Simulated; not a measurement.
SnS (slab)

The calculation's input:

```
crystal:
  lattice:
    - [3.9538335277, 0.0, 0.0]
    - [0.0, 10.9763776513, 0.0]
    - [0.0, 0.0, 24.2794596779]
  atoms:
    - { symbol: Sn, position: [0.25, 0.8821520589, 0.3089030851] }
    - { symbol: S, position: [0.25, 0.6460421045, 0.3231924493] }
    - { symbol: S, position: [0.75, 0.3539578955, 0.3321944652] }
    - { symbol: Sn, position: [0.75, 0.1178479411, 0.3464838293] }
    - { symbol: Sn, position: [0.75, 0.6178479411, 0.3950563565] }
    - { symbol: S, position: [0.75, 0.8539578955, 0.4093457207] }
    - { symbol: S, position: [0.25, 0.1460421045, 0.4183477366] }
    - { symbol: Sn, position: [0.25, 0.3821520589, 0.4326371007] }
    - { symbol: Sn, position: [0.25, 0.8821520589, 0.4812096279] }
    - { symbol: S, position: [0.25, 0.6460421045, 0.4954989921] }
    - { symbol: S, position: [0.75, 0.3539578955, 0.5045010079] }
    - { symbol: Sn, position: [0.75, 0.1178479411, 0.5187903721] }
    - { symbol: Sn, position: [0.75, 0.6178479411, 0.5673628993] }
    - { symbol: S, position: [0.75, 0.8539578955, 0.5816522634] }
    - { symbol: S, position: [0.25, 0.1460421045, 0.5906542793] }
    - { symbol: Sn, position: [0.25, 0.3821520589, 0.6049436435] }
    - { symbol: Sn, position: [0.25, 0.8821520589, 0.6535161707] }
    - { symbol: S, position: [0.25, 0.6460421045, 0.6678055348] }
    - { symbol: S, position: [0.75, 0.3539578955, 0.6768075507] }
    - { symbol: Sn, position: [0.75, 0.1178479411, 0.6910969149] }
basis:
  ecutwfc: 420
kpoints:
  mp_grid: { grid: [7, 3, 1] }
hamiltonian:
  xc: lda
scf:
  occupations: { method: gaussian, width: 0.05 }
output:
  forces: true
  eigenvalues: true
  write_density: true
  write_potential: true
  elf: true
  volumetric_format: npy
relax:
  adjacent_minimum: "off"
  f_tol: 0.02
  max_steps: 60
efield:
  axis: 3
  dipole_correction: true
```

Launched as:

```sh
dft run input.yaml --threads 2 --pin off --max-ram 5120MiB --backend cpu --events-out ev --progress --plain --runs-dir out
```

The fields are those of the relaxed geometry.

These are results of an electronic-structure code, DFT LDA, scalar-relativistic, plane waves, PAW, not measurements.

In a PAW calculation such maps are meaningful between the atoms, not at the nuclei.

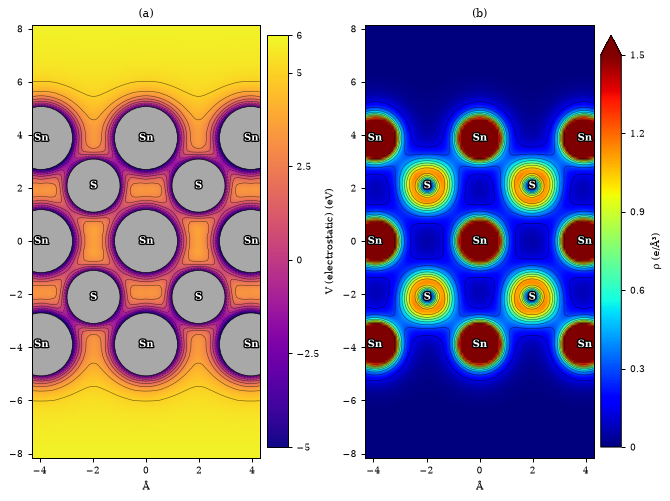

Figure 1. (a) electrostatic potential (local pseudopotential plus Hartree) felt by an electron; (b) valence electron density on the (010) plane of the calculation cell, a cut from vacuum to vacuum. Grey discs cover the atomic cores in the potential map.

What does the map show?

The plane passes through Sn and S nuclei.
Sn–S (2.67 Å): ρ is about 0.36 e/Å³ halfway.
The density dies away to nearly zero in the vacuum.
Outside the cores the potential energy rises away from the atoms and is highest in the vacuum; its zero is arbitrary.

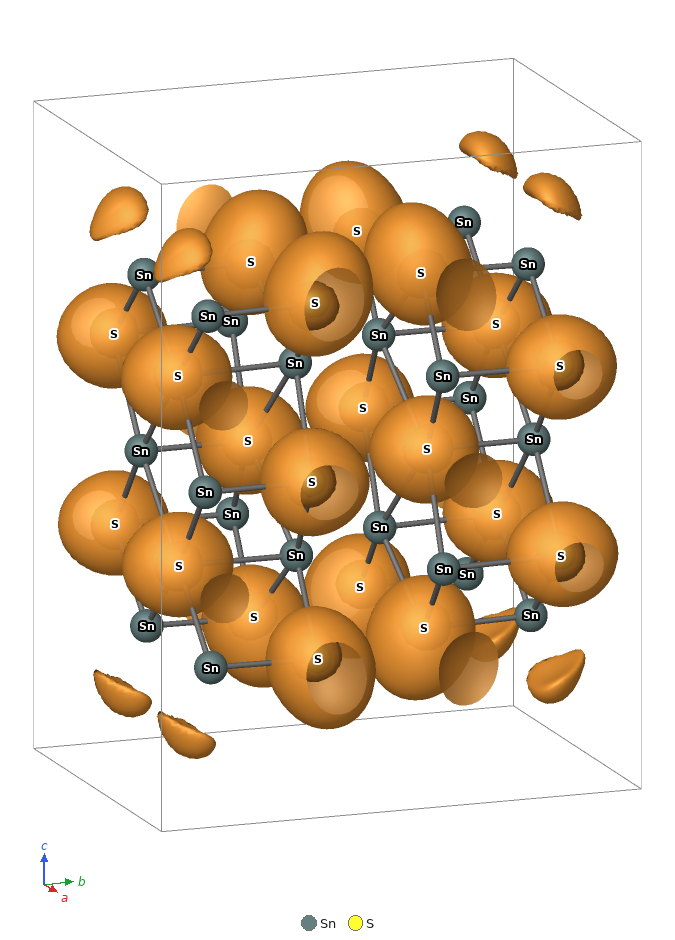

Figure 2. Isosurface of the ELF at 0.7 (orange), seen slightly off an axis. Core shells and regions of very low density are left out. Sticks mark near contacts.

Where are the electrons localised?

The ELF exceeds this value in four lobes on Sn, pointing away from the bonds (lone pairs) and ten regions wrapped around S (the valence shell of each), counted in one cell of 20 atoms. Counts are for one cell; the picture repeats the cell along the surface. Along the contacts the grid gives the following. Sn–S (2.44 Å): the ELF peaks at about 0.85 in the valence shell of S, 0.8 Å from its nucleus, and is about 0.50 at the midpoint. Sn–S (2.67 Å): the ELF peaks at about 0.85 in the valence shell of S, 0.8 Å from its nucleus, and is about 0.45 at the midpoint.

Metal or insulator at this level of theory?

It is gapped, with a Kohn–Sham gap of 0.63 eV on the k-point mesh, an upper bound to the gap of this method.

The LDA relaxation behind this (20 atoms in its input) needed 12 min of wall time on 2 threads of Intel Xeon at 2.7 GHz, with a peak memory of 1.9 GiB. The host was shared, so the time is rough. The program was a development build.
